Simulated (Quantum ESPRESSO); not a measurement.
PtTe: band-structure run (part 1 of 2)

- system: PtTe (R-3m, 4 atoms in the cell)
- method: Kohn-Sham DFT of a periodic cell, r2SCAN, SG15 PBE 1.2, no spin polarisation (Quantum ESPRESSO 7.5)

The structure derives from an entry of the Crystallography Open Database.

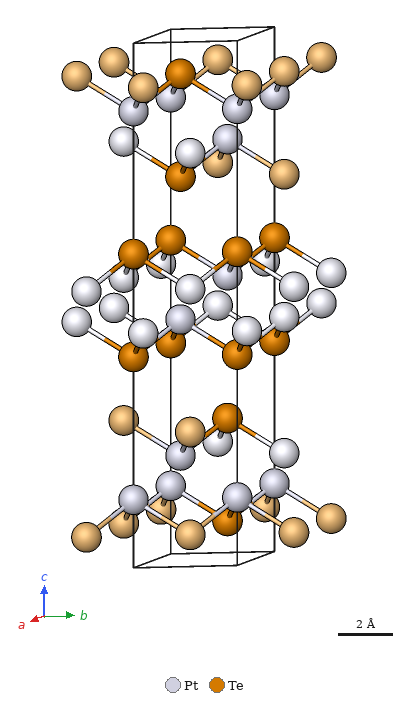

Figure 1. The structure as given in the input (ball-and-stick view of the cell 3 times as large as that of the calculation, set on its symmetry axes, seen slightly off an axis; neighbours outside the cell are drawn fainter). An atom can appear more than once, as a periodic image.

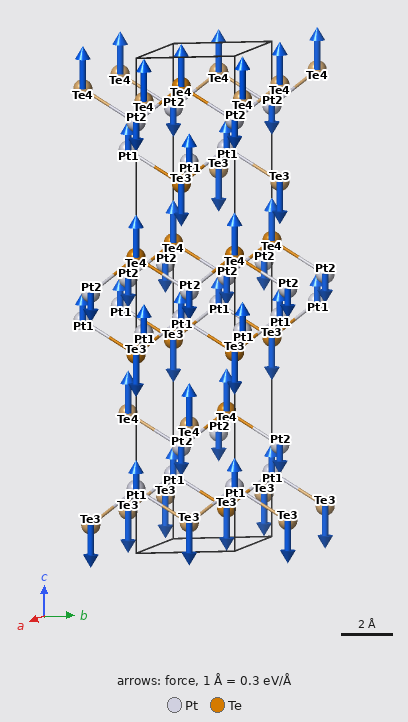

Figure 2. Forces on the atoms as blue arrows (ball-and-stick view of the cell 3 times as large as that of the calculation, set on its symmetry axes, seen slightly off an axis; neighbours outside the cell are drawn fainter; atoms are numbered from 1 in the order of the input). The largest act on Te3, Te4 (0.52 eV/Å); Pt1, Pt2 (0.35 eV/Å). The geometry is not a stationary point of this energy.

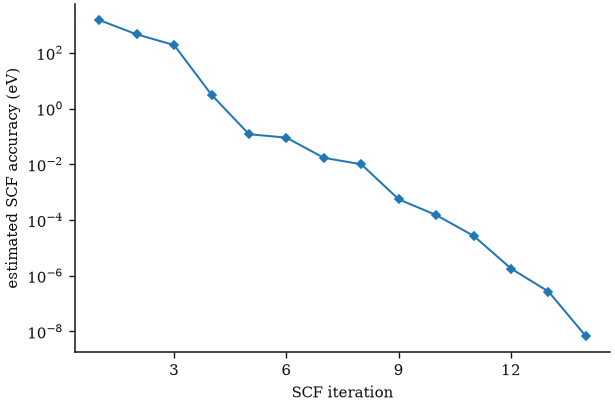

Figure 3. Convergence of the self-consistent field: estimated SCF accuracy against the iteration. The field takes 14 iterations in all.

These pictures come from the run below.

Input:
```
&CONTROL
  calculation = 'scf'
  prefix = 'pwscf'
  outdir = './tmp'
  pseudo_dir = './pseudo'
  tprnfor = .true.
  tstress = .true.
  disk_io = 'low'
/
&SYSTEM
  ibrav = 0
  celldm(1) = 8
  nat = 4
  ntyp = 2
  ecutwfc = 70
  nbnd = 45
  input_dft = 'r2scan'
  occupations = 'smearing'
  smearing = 'fd'
  degauss = 0.00367493
  nosym = .true.
/
&ELECTRONS
  conv_thr = 1d-08
  electron_maxstep = 120
  mixing_beta = 0.5
/
ATOMIC_SPECIES
Pt   195.0840 Pt_ONCV_PBE-1.2.upf
Te   127.6000 Te_ONCV_PBE-1.2.upf
CELL_PARAMETERS alat
  0.4680771595442   0.2702444740694   1.5734411227369
 -0.4680771595442   0.2702444740694   1.5734411227369
  0.0000000000000  -0.5404889481388   1.5734411227369
ATOMIC_POSITIONS crystal
Pt     0.1296666667    0.1296666667    0.1296666667
Pt     0.8703333333    0.8703333333    0.8703333333
Te     0.4020000000    0.4020000000    0.4020000000
Te     0.5980000000    0.5980000000    0.5980000000
K_POINTS automatic
4 4 4 0 0 0
```

File bands.in:
```
&CONTROL
  calculation = 'bands'
  prefix = 'pwscf'
  outdir = './tmp'
  pseudo_dir = './pseudo'
  disk_io = 'low'
  verbosity = 'high'
/
&SYSTEM
  ibrav = 0
  celldm(1) = 8
  nat = 4
  ntyp = 2
  ecutwfc = 70
  nbnd = 45
  input_dft = 'r2scan'
  occupations = 'smearing'
  smearing = 'fd'
  degauss = 0.00367493
  nosym = .true.
/
&ELECTRONS
  conv_thr = 1d-08
  electron_maxstep = 120
  mixing_beta = 0.5
  diago_full_acc = .true.
  startingwfc = 'random'
/
ATOMIC_SPECIES
Pt   195.0840 Pt_ONCV_PBE-1.2.upf
Te   127.6000 Te_ONCV_PBE-1.2.upf
CELL_PARAMETERS alat
  0.4680771595442   0.2702444740694   1.5734411227369
 -0.4680771595442   0.2702444740694   1.5734411227369
  0.0000000000000  -0.5404889481388   1.5734411227369
ATOMIC_POSITIONS crystal
Pt     0.1296666667    0.1296666667    0.1296666667
Pt     0.8703333333    0.8703333333    0.8703333333
Te     0.4020000000    0.4020000000    0.4020000000
Te     0.5980000000    0.5980000000    0.5980000000
K_POINTS crystal
60
 0.0000000000  0.0000000000  0.0000000000 1
 0.0625000000  0.0000000000  0.0000000000 1
 0.1250000000  0.0000000000  0.0000000000 1
 0.1875000000  0.0000000000  0.0000000000 1
 0.2500000000  0.0000000000  0.0000000000 1
 0.3125000000  0.0000000000  0.0000000000 1
 0.3750000000  0.0000000000  0.0000000000 1
 0.4375000000  0.0000000000  0.0000000000 1
 0.5000000000  0.0000000000  0.0000000000 1
 0.5000000000  0.0372665819 -0.0372665819 1
 0.5000000000  0.0745331637 -0.0745331637 1
 0.5000000000  0.1117997456 -0.1117997456 1
 0.5000000000  0.1490663274 -0.1490663274 1
 0.5000000000  0.1863329093 -0.1863329093 1
 0.8136670907  0.5000000000  0.1863329093 1
 0.7788151918  0.5000000000  0.2211848082 1
 0.7439632928  0.5000000000  0.2560367072 1
 0.7091113938  0.5000000000  0.2908886062 1
 0.6742594948  0.5000000000  0.3257405052 1
 0.6394075959  0.5000000000  0.3605924041 1
 0.6045556969  0.5000000000  0.3954443031 1
 0.5697037979  0.5000000000  0.4302962021 1
 0.5348518990  0.5000000000  0.4651481010 1
 0.5000000000  0.5000000000  0.5000000000 1
 0.3750000000  0.3750000000  0.3750000000 1
 0.2500000000  0.2500000000  0.2500000000 1
 0.1250000000  0.1250000000  0.1250000000 1
 0.0000000000  0.0000000000  0.0000000000 1
 0.0311969504  0.0000000000 -0.0311969504 1
 0.0623939008  0.0000000000 -0.0623939008 1
 0.0935908513  0.0000000000 -0.0935908513 1
 0.1247878017  0.0000000000 -0.1247878017 1
 0.1559847521  0.0000000000 -0.1559847521 1
 0.1871817025  0.0000000000 -0.1871817025 1
 0.2183786530  0.0000000000 -0.2183786530 1
 0.2495756034  0.0000000000 -0.2495756034 1
 0.2807725538  0.0000000000 -0.2807725538 1
 0.3119695042  0.0000000000 -0.3119695042 1
 0.3431664546  0.0000000000 -0.3431664546 1
 0.6568335454  0.3431664546  0.0000000000 1
 0.6254668363  0.3745331637  0.0000000000 1
 0.5941001272  0.4058998728  0.0000000000 1
 0.5627334181  0.4372665819  0.0000000000 1
 0.5313667091  0.4686332909  0.0000000000 1
 0.5000000000  0.5000000000  0.0000000000 1
 0.6568335454  0.6568335454  0.1863329093 1
 0.6411501908  0.6411501908  0.2176996184 1
 0.6254668363  0.6254668363  0.2490663274 1
 0.6097834818  0.6097834818  0.2804330365 1
 0.5941001272  0.5941001272  0.3117997456 1
 0.5784167727  0.5784167727  0.3431664546 1
 0.5627334181  0.5627334181  0.3745331637 1
 0.5470500636  0.5470500636  0.4058998728 1
 0.5313667091  0.5313667091  0.4372665819 1
 0.5156833545  0.5156833545  0.4686332909 1
 0.5000000000  0.5000000000  0.5000000000 1
 0.5000000000  0.0000000000  0.0000000000 1
 0.6045556969  0.1143888182  0.1143888182 1
 0.7091113938  0.2287776364  0.2287776364 1
 0.8136670907  0.3431664546  0.3431664546 1
```

Launch command:
```bash
OMP_NUM_THREADS=1 mpirun -n 4 pw.x -nk 2 -in pw.in > pw.out
OMP_NUM_THREADS=1 mpirun -n 4 pw.x -nk 4 -in bands.in > bands.out
```

Output:
```
This program is part of the open-source Quantum ESPRESSO suite
     for quantum simulation of materials; please cite
         "P. Giannozzi et al., J. Phys.:Condens. Matter 21 395502 (2009);
         "P. Giannozzi et al., J. Phys.:Condens. Matter 29 465901 (2017);
         "P. Giannozzi et al., J. Chem. Phys. 152 154105 (2020);
          URL
     in publications or presentations arising from this work. More details at

     IMPORTANT: XC functional enforced from input :
     Exchange-correlation= R2SCAN
                           (   0   0   0   0   0 497 498)
     Any further DFT definition will be discarded
     Please, verify this is what you really want

     K-points division:     npool     =       2
     Subspace diagonalization in iterative solution of the eigenvalue problem:
     a serial algorithm will be used

     --------------------
     sticks:   dense  smooth     PW     G-vecs:    dense   smooth      PW
     Min        1063    1063    313                24189    24189    3891
     Max        1064    1064    314                24190    24190    3892
     Sum        2127    2127    627                48379    48379    7783

     Using Slab Decomposition

     bravais-lattice index     =            0
     lattice parameter (alat)  =       8.0000  a.u.
     unit-cell volume          =     611.4289 (a.u.)^3
     number of atoms/cell      =            4
     number of atomic types    =            2
     number of electrons       =        68.00
     number of Kohn-Sham states=           45
     kinetic-energy cutoff     =      70.0000  Ry
     charge density cutoff     =     280.0000  Ry
     scf convergence threshold =      1.0E-08
     mixing beta               =       0.5000
     number of iterations used =            8  plain     mixing
     Exchange-correlation= R2SCAN
                           (   0   0   0   0   0 497 498)

     celldm(1)=   8.000000  celldm(2)=   0.000000  celldm(3)=   0.000000
     celldm(4)=   0.000000  celldm(5)=   0.000000  celldm(6)=   0.000000

     crystal axes: (cart. coord. in units of alat)
               a(1) = (   0.468077   0.270244   1.573441 )
               a(2) = (  -0.468077   0.270244   1.573441 )
               a(3) = (   0.000000  -0.540489   1.573441 )

     reciprocal axes: (cart. coord. in units 2 pi/alat)
               b(1) = (  1.068200  0.616726  0.211850 )
               b(2) = ( -1.068200  0.616726  0.211850 )
               b(3) = (  0.000000 -1.233451  0.211850 )

     PseudoPot. # 1 for Pt read from file:
     Pt_ONCV_PBE-1.2.upf
     Pseudo is Norm-conserving, Zval = 18.0
     Generated using ONCVPSP code by D. R. Hamann
     Using radial grid of  602 points,  8 beta functions with:
                l(1) =   0
                l(2) =   0
                l(3) =   1
                l(4) =   1
                l(5) =   2
                l(6) =   2
                l(7) =   3
                l(8) =   3

     PseudoPot. # 2 for Te read from file:
     Te_ONCV_PBE-1.2.upf
     Pseudo is Norm-conserving, Zval = 16.0
     Generated using ONCVPSP code by D. R. Hamann
     Using radial grid of  602 points,  6 beta functions with:
                l(1) =   0
                l(2) =   0
                l(3) =   1
                l(4) =   1
                l(5) =   2
                l(6) =   2

     atomic species   valence    mass     pseudopotential
     Pt               18.00   195.08400     Pt( 1.00)
     Te               16.00   127.60000     Te( 1.00)

     No symmetry found

   Cartesian axes

     site n.     atom                  positions (alat units)
         1        Pt     tau(   1) = (   0.0000000   0.0000000   0.6120686  )
         2        Pt     tau(   2) = (   0.0000000   0.0000000   4.1082548  )
         3        Te     tau(   3) = (  -0.0000000  -0.0000000   1.8975700  )
         4        Te     tau(   4) = (   0.0000000   0.0000000   2.8227534  )

     number of k points=    36  Fermi-Dirac smearing, width (Ry)=  0.0037
                       cart. coord. in units 2pi/alat
        k(    1) = (   0.0000000   0.0000000   0.0000000), wk =   0.0312500
        k(    2) = (   0.0000000  -0.3083628   0.0529625), wk =   0.0625000
        k(    3) = (  -0.0000000   0.6167255  -0.1059249), wk =   0.0312500
        k(    4) = (  -0.2670500   0.1541814   0.0529625), wk =   0.0625000
        k(    5) = (  -0.2670500  -0.1541814   0.1059249), wk =   0.0625000
        k(    6) = (  -0.2670500   0.7709069  -0.0529625), wk =   0.0625000
        k(    7) = (  -0.2670500   0.4625441   0.0000000), wk =   0.0625000
        k(    8) = (   0.5341000  -0.3083628  -0.1059249), wk =   0.0312500
        k(    9) = (   0.5341000  -0.6167255  -0.0529625), wk =   0.0625000
        k(   10) = (   0.5341000   0.3083628  -0.2118499), wk =   0.0312500
        k(   11) = (   0.2670500   0.1541814   0.0529625), wk =   0.0625000
        k(   12) = (   0.2670500  -0.1541814   0.1059249), wk =   0.0625000
        k(   13) = (   0.2670500   0.7709069  -0.0529625), wk =   0.0625000
        k(   14) = (   0.2670500   0.4625441   0.0000000), wk =   0.0625000
        k(   15) = (   0.0000000   0.3083628   0.1059249), wk =   0.0625000
        k(   16) = (   0.0000000   0.0000000   0.1588874), wk =   0.0625000
        k(   17) = (  -0.0000000   0.9250883   0.0000000), wk =   0.0625000
        k(   18) = (  -0.0000000   0.6167255   0.0529625), wk =   0.0625000
        k(   19) = (   0.8011500  -0.1541814  -0.0529625), wk =   0.0625000
        k(   20) = (   0.8011500  -0.4625441   0.0000000), wk =   0.0625000
        k(   21) = (   0.8011500   0.4625441  -0.1588874), wk =   0.0625000
        k(   22) = (   0.8011500   0.1541814  -0.1059249), wk =   0.0625000
        k(   23) = (   0.5341000   0.0000000   0.0000000), wk =   0.0625000
        k(   24) = (   0.5341000  -0.3083628   0.0529625), wk =   0.0625000
        k(   25) = (   0.5341000   0.6167255  -0.1059249), wk =   0.0625000
        k(   26) = (   0.5341000   0.3083628  -0.0529625), wk =   0.0625000
        k(   27) = (  -0.5341000  -0.3083628  -0.1059249), wk =   0.0312500
        k(   28) = (  -0.5341000  -0.6167255  -0.0529625), wk =   0.0625000
        k(   29) = (  -0.5341000   0.3083628  -0.2118499), wk =   0.0312500
        k(   30) = (  -0.8011500  -0.1541814  -0.0529625), wk =   0.0625000
        k(   31) = (  -0.8011500  -0.4625441   0.0000000), wk =   0.0625000
        k(   32) = (  -0.8011500   0.4625441  -0.1588874), wk =   0.0625000
        k(   33) = (  -0.8011500   0.1541814  -0.1059249), wk =   0.0625000
        k(   34) = (   0.0000000  -0.6167255  -0.2118499), wk =   0.0312500
        k(   35) = (   0.0000000  -0.9250883  -0.1588874), wk =   0.0625000
        k(   36) = (  -0.0000000   0.0000000  -0.3177748), wk =   0.0312500

     Dense  grid:    48379 G-vectors     FFT dimensions: (  72,  72,  72)

     WARNING: libxc functional with ID  497 depends
      on external parameters: check the user_guide of
      QE if you need to modify them or to check their
      default values.

     WARNING: libxc functional with ID  498 depends
      on external parameters: check the user_guide of
      QE if you need to modify them or to check their
      default values.

     Initial potential from superposition of free atoms

     starting charge      67.8685, renormalised to      68.0000
     Starting wfcs are random

     Self-consistent Calculation

     iteration #  1     ecut=    70.00 Ry     beta= 0.50
     Davidson diagonalization with overlap
     ethr =  1.00E-02,  avg # of iterations = 10.1

     total energy              =    -832.81054557 Ry
     estimated scf accuracy    <     111.54166000 Ry

     iteration #  2     ecut=    70.00 Ry     beta= 0.50
     Davidson diagonalization with overlap
     ethr =  1.00E-02,  avg # of iterations =  1.0

     total energy              =    -832.87461751 Ry
     estimated scf accuracy    <      33.56734520 Ry

     iteration #  3     ecut=    70.00 Ry     beta= 0.50
     Davidson diagonalization with overlap
     ethr =  1.00E-02,  avg # of iterations =  2.0

     total energy              =    -832.26335853 Ry
     estimated scf accuracy    <      13.68755592 Ry

     iteration #  4     ecut=    70.00 Ry     beta= 0.50
     Davidson diagonalization with overlap
     ethr =  1.00E-02,  avg # of iterations =  1.4

     total energy              =    -833.17159066 Ry
     estimated scf accuracy    <       0.22772838 Ry

     iteration #  5     ecut=    70.00 Ry     beta= 0.50
     Davidson diagonalization with overlap
     ethr =  3.35E-04,  avg # of iterations =  2.9

     total energy              =    -833.18273440 Ry
     estimated scf accuracy    <       0.00895713 Ry

     iteration #  6     ecut=    70.00 Ry     beta= 0.50
     Davidson diagonalization with overlap
     ethr =  1.32E-05,  avg # of iterations =  6.2

     total energy              =    -833.18470407 Ry
     estimated scf accuracy    <       0.00663456 Ry

     iteration #  7     ecut=    70.00 Ry     beta= 0.50
     Davidson diagonalization with overlap
     ethr =  9.76E-06,  avg # of iterations =  1.0

     total energy              =    -833.18474920 Ry
     estimated scf accuracy    <       0.00127184 Ry

     iteration #  8     ecut=    70.00 Ry     beta= 0.50
     Davidson diagonalization with overlap
     ethr =  1.87E-06,  avg # of iterations =  1.2

     total energy              =    -833.18474953 Ry
     estimated scf accuracy    <       0.00075536 Ry

     iteration #  9     ecut=    70.00 Ry     beta= 0.50
     Davidson diagonalization with overlap
     ethr =  1.11E-06,  avg # of iterations =  1.0

     total energy              =    -833.18479844 Ry
     estimated scf accuracy    <       0.00004043 Ry

     iteration # 10     ecut=    70.00 Ry     beta= 0.50
     Davidson diagonalization with overlap
     ethr =  5.95E-08,  avg # of iterations =  1.0

     total energy              =    -833.18479868 Ry
     estimated scf accuracy    <       0.00001126 Ry

     iteration # 11     ecut=    70.00 Ry     beta= 0.50
     Davidson diagonalization with overlap
     ethr =  1.66E-08,  avg # of iterations =  1.0

     total energy              =    -833.18479892 Ry
     estimated scf accuracy    <       0.00000196 Ry

     iteration # 12     ecut=    70.00 Ry     beta= 0.50
     Davidson diagonalization with overlap
     ethr =  2.88E-09,  avg # of iterations =  1.2

     total energy              =    -833.18479909 Ry
     estimated scf accuracy    <       0.00000013 Ry

     iteration # 13     ecut=    70.00 Ry     beta= 0.50
     Davidson diagonalization with overlap
     ethr =  1.88E-10,  avg # of iterations =  2.0

     total energy              =    -833.18479910 Ry
     estimated scf accuracy    <       0.00000002 Ry

     iteration # 14     ecut=    70.00 Ry     beta= 0.50
     Davidson diagonalization with overlap
     ethr =  2.37E-11,  avg # of iterations =  1.5

     End of self-consistent calculation

          k = 0.0000 0.0000 0.0000 (  6039 PWs)   bands (ev):

   -86.4095 -86.3862 -39.5577 -39.5577 -39.4194 -39.4194 -39.3555 -39.2469
   -21.9800 -21.9800 -21.9752 -21.9752 -21.9389 -21.9389 -21.9360 -21.9360
   -21.9261 -21.9238   1.0064   2.5579   7.9676   9.2984   9.2984   9.9719
     9.9719  10.4318  11.8542  11.8542  12.9128  12.9128  13.1697  15.6578
    15.6578  15.7754  16.3212  17.9697  17.9697  20.0937  21.6715  21.8988
    21.8988  23.7447  23.8902  23.8902  24.5158

          k = 0.0000-0.3084 0.0530 (  6028 PWs)   bands (ev):

   -86.4065 -86.3892 -39.5661 -39.5570 -39.4609 -39.4122 -39.3155 -39.2499
   -21.9802 -21.9782 -21.9761 -21.9729 -21.9406 -21.9392 -21.9364 -21.9341
   -21.9246 -21.9220   1.6078   2.7718   8.4062   8.9130   9.4724   9.9798
    10.5222  10.7403  11.1547  11.3591  12.6247  12.7683  13.0510  13.3020
    14.4771  15.2707  16.2547  16.8412  18.3845  19.8051  20.9238  22.3370
    23.1313  23.7135  23.9506  25.4101  26.0257

          k =-0.0000 0.6167-0.1059 (  6052 PWs)   bands (ev):

   -86.4017 -86.3939 -39.5738 -39.5538 -39.4909 -39.4056 -39.2825 -39.2596
   -21.9799 -21.9776 -21.9763 -21.9707 -21.9422 -21.9392 -21.9369 -21.9325
   -21.9230 -21.9202   2.4433   2.9571   8.1425   8.4449   9.8865  10.3608
    10.4874  10.8672  11.6930  11.9462  12.0320  12.3352  12.3678  12.9177
    13.0523  13.8864  15.3062  16.5077  17.2580  19.1055  20.3948  24.0965
    24.9914  25.1272  25.2447  25.5144  26.6909

          k =-0.2670 0.1542 0.0530 (  6028 PWs)   bands (ev):
```

Timing: a run of the r2SCAN band structure behind this (4 atoms in its input) took 22 min on 4 MPI ranks of Intel Xeon Platinum 8259CL (Skylake/Cascade Lake). The host was shared with other jobs.
